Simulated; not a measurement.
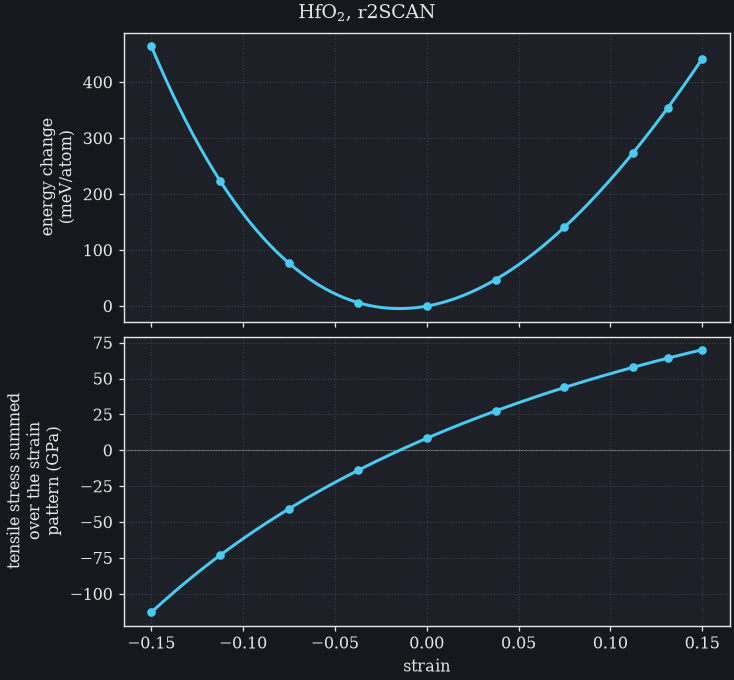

The picture above shows the energy change and tensile stress summed over the strain pattern against strain for HfO₂, space group Fm-3m (No. 225).

Cell as given: a = 3.617 Å, b = 3.617 Å, c = 3.617 Å, α = 60.00°, β = 60.00°, γ = 60.00°; 3 atoms.

How it was computed, with an electronic-structure code: homogeneous strain of a crystal along one Voigt pattern with engineering shear, fractional coordinates fixed, by plane-wave density functional theory with PAW datasets, free energies less that of the undisturbed cell; scalar-relativistic. Level: r2SCAN, no spin polarisation.

```csv
setting,value
wave cutoff,500 eV
k mesh,8×8×8
occupations,Gaussian
smearing width,0.05 eV
k shift,"(0, 0, 0) (mesh steps)"
start,as given
strain pattern,"(0, 1, 0, 0, 0, 0) (xx yy zz yz xz xy with engineering shear)"
```

The numbers behind the figure:

```
 strain  energy change (meV/atom)  tensile stress summed over the strain pattern (GPa)
-0.1500                       465                                                 -113
-0.1125                       224                                                  -73
-0.0750                        77                                                  -41
-0.0375                         6                                                  -14
 0.0000                         0                                                    8
 0.0375                        48                                                   27
 0.0750                       141                                                   44
 0.1125                       274                                                   58
 0.1312                       354                                                   64
 0.1500                       442                                                   70
```

Caveats: reference crystal is not relaxed.

Cost: 10 of the runs behind this (r2SCAN single point; inputs of 3 atoms) took 4 to 14 s of wall time each (median 12 s), on one thread of Arm Neoverse V1 or Intel Xeon at 2.5 GHz (Skylake/Cascade Lake). Launch command: `dft run input.yaml --threads 1 --pin off --max-ram 2560MiB --backend cpu --events-out ev --progress --plain --runs-dir out`. The hosts were shared with other jobs. The program was a development build.
